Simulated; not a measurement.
Consider LiMoN2.

Space group R3m. The cell comes from a database of computed structures, not from a measurement.

```xyz
12
Lattice="2.8914 0.0000 0.0000 -1.4457 2.5040 0.0000 0.0000 0.0000 15.8970" Properties=species:S:1:pos:R:3 pbc="T T T"
Li    0.0000    1.6693    1.2759
Li    0.0000    0.0000    6.5750
Li    1.4457    0.8347   11.8739
Mo    0.0000    1.6693    4.0154
Mo    0.0000    0.0000    9.3144
Mo    1.4457    0.8347   14.6135
N     1.4457    0.8347    2.7972
N     0.0000    1.6693    8.0962
N     0.0000    0.0000   13.3953
N     1.4457    0.8347    5.2443
N     0.0000    1.6693   10.5432
N     0.0000    0.0000   15.8421
```

Computed with DFT r2SCAN, scalar-relativistic, plane waves, PAW.

Which states lie at the band edges, or at the Fermi level if it is a metal?

The calculation finds no gap at the Fermi level (semilocal functionals can close small gaps). The states at the Fermi level: Mo 4d (55 %) and N 2p (45 %) by Löwdin projection on a minimal orbital set; in space N about 55 %, Mo about 45 % and Li little.

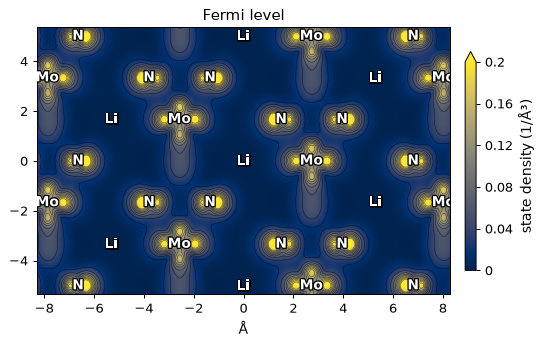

Computed densities of these states (window −0.25 to +0.25 eV about the Fermi level) on the (110) plane of the conventional cell.

In a PAW calculation such maps are meaningful between the atoms, not at the nuclei.

Of two timed runs behind this (inputs of 4 atoms), the shorter took 22 s of wall time and the longer 64 s, on one thread of Intel Xeon Platinum 8375C (Ice Lake). Launch command: `dft run input.yaml --threads 1 --pin off --max-ram 2560MiB --backend cpu --events-out ev --progress --plain --runs-dir out`. The hosts were shared, and the program was a development build.
